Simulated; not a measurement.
A series of calculations on ZrZnN₂

## 1. A change

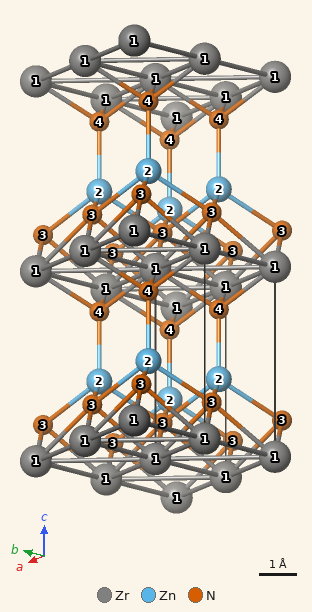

Reference structure: a symmetric starting cell of ZrZnN₂. The picture is a ball-and-stick view of the cell of the calculation, repeated 2 × 2 × 2 with one cell outlined, seen from a free direction.

The calculation used DFT PBEsol, scalar-relativistic, plane waves, PAW. Settings: plane-wave cutoff 420 eV; k-point mesh 9 × 9 × 6; occupations gaussian; smearing width 0.02 eV; no spin polarisation.

Change: The cell is strained by −1.8 % along c and −4.8 % across it (volume −11.1 %) and atoms are displaced by up to 0.04 Å (root mean square over those that move 0.03 Å) relative to the cell: N3 0.04 Å along −c, Zn2 0.02 Å along −c, Zr1 0.03 Å along +c. No relaxation follows. The starting cell wasn't computed here and needn't be at equilibrium, so the pressure needn't be due to the change alone.

Q: What does the calculation give for the changed structure?

A: The pressure is 27.3 GPa (not all of it need come from the change, since the unchanged cell can be under pressure at this level too). The principal stresses (compression positive) are 15.9 GPa along c and 33.0 GPa across it. The largest force is 2.1 eV/Å, on N4, along −c. The forces mostly point back along the displacements (cosine −0.89). Near-neighbour distances before and after: Zr–Zr 3.281 → 3.123 Å, N–Zr 2.335 → 2.209 Å, N–Zr 2.131 → 2.038 Å, N–Zn 2.143 → 2.063 Å. The space group stays P3m1 (No. 156).

The changed structure in the same view:

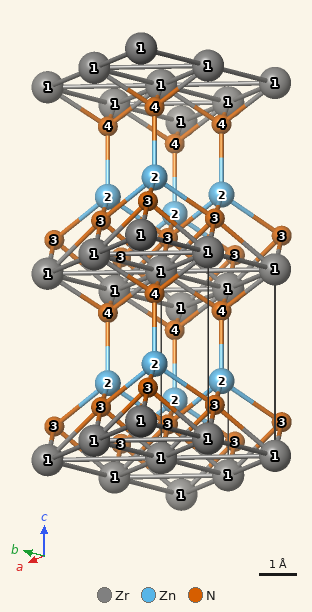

## 2. Distortion

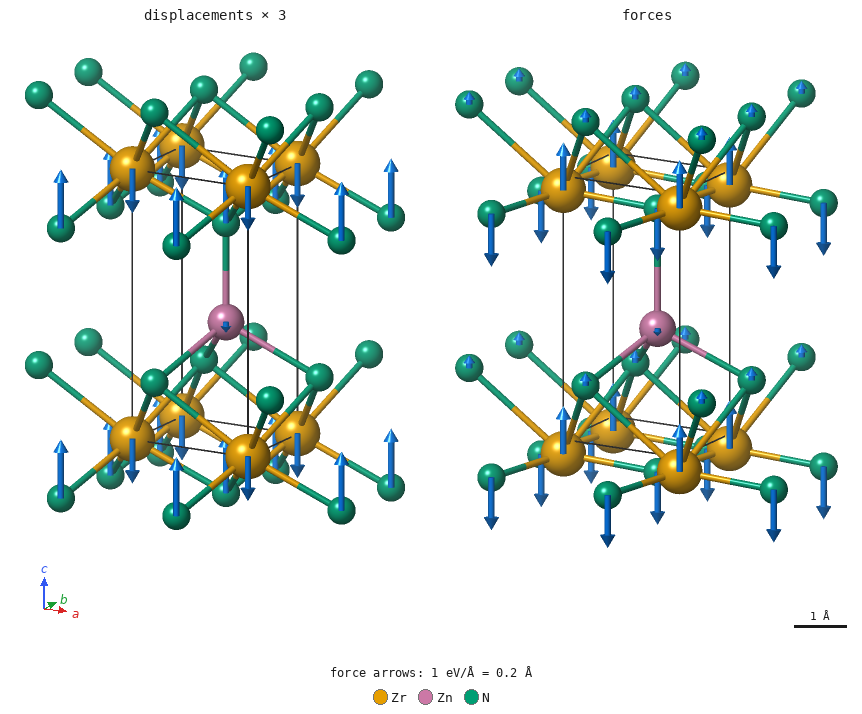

Left: a symmetric starting cell of ZrZnN$_{2}$, with blue arrows for the displacements applied to it (without the part that the change of the cell carries along). Right: the displaced structure with the computed forces. Besides, the cell is strained by −2.4 % along c and +0.6 % across it (volume −1.2 %). A ball-and-stick model of the cell of the calculation, seen slightly off an axis.

Method: DFT PBEsol, scalar-relativistic, plane waves, PAW. (plane-wave cutoff 420 eV; k-point mesh 9 × 9 × 6; occupations gaussian; smearing width 0.02 eV; no spin polarisation)

**Where do the forces point?**

Atoms are displaced by up to 0.38 Å (root mean square over those that move 0.24 Å) relative to the cell: Zn 0.07 Å along −c, Zr 0.29 Å along −c. No relaxation follows. The starting cell wasn't computed here and needn't be at equilibrium, so the pressure needn't be due to the change alone. The pressure is 16.1 GPa (not all of it need come from the change, since the unchanged cell can be under pressure at this level too). The principal stresses (compression positive) are −4.4 GPa along c and 26.4 GPa across it. The largest force is 5.2 eV/Å, on an N atom. The forces mostly point back along the displacements (cosine −0.96). Near-neighbour distances before and after: N–Zn 1.940 → 2.349 Å, N–Zr 2.131 → 1.926 Å, N–Zr 2.335 → 2.488 Å, N–Zn 2.143 → 2.121 Å. The space group stays P3m1 (No. 156).

## 3. Distortion

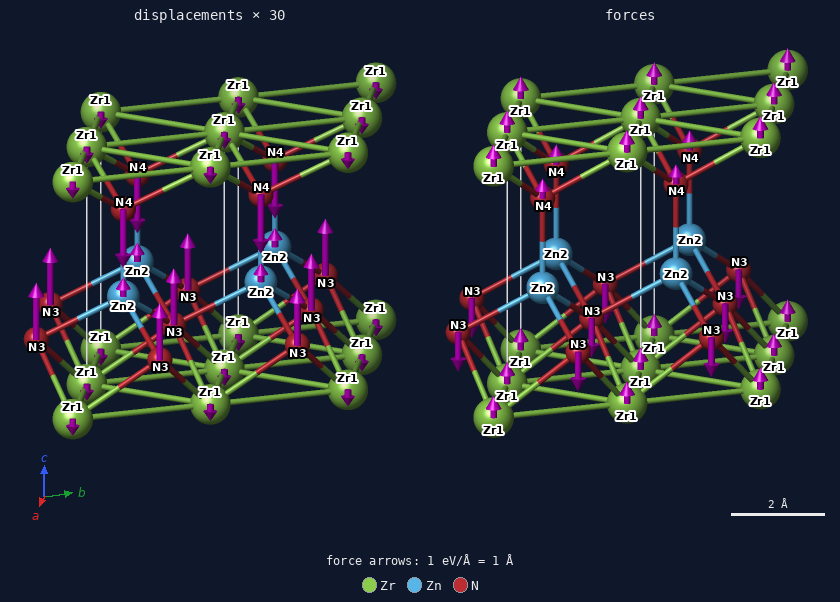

Left: a symmetric starting cell of ZrZnN₂, with purple arrows for the displacements applied to it (without the part that the change of the cell carries along). Right: the displaced structure with the computed forces. Besides, the cell is strained by +6.0 % along c and −3.0 % across it (volume −0.3 %). Style: ball-and-stick. Shown: the cell of the calculation, repeated 2 × 2 × 1 with one cell outlined, from a free direction.

Theory: DFT PBEsol, scalar-relativistic, plane waves, PAW. (plane-wave cutoff 420 eV; k-point mesh 9 × 9 × 6; occupations gaussian; smearing width 0.02 eV; no spin polarisation)

Describe the distortion and the response.

Answer. Atoms are displaced by up to 0.04 Å (root mean square over those that move 0.03 Å) relative to the cell: N4 0.04 Å along −c, Zn2 0.01 Å along +c, Zr1 0.01 Å along −c. No relaxation follows. The starting cell wasn't computed here and needn't be at equilibrium, so the pressure needn't be due to the change alone. Some distances before and after: Zr–Zr 3.281 → 3.182 Å, N–Zn 1.940 → 1.999 Å, N–Zr 2.335 → 2.373 Å, N–Zn 2.143 → 2.108 Å. The space group stays P3m1 (No. 156). The pressure is −3.1 GPa (not all of it need come from the change, since the unchanged cell can be under pressure at this level too). The principal stresses (compression positive) are −20.5 GPa along c and 5.6 GPa across it. The largest force is 0.88 eV/Å, on N3, along −c. The forces mostly point back along the displacements (cosine −0.90).

Time and hardware: 3 timed runs behind this (PBEsol single point; inputs of 4 atoms) took 7.8 to 8.8 s of wall time each, on one thread (processor not recorded). Launch command: `dft run input.yaml --threads 1 --pin off --max-ram 1331MiB --backend cpu --events-out ev --progress --plain --runs-dir out`. The program was a development build.
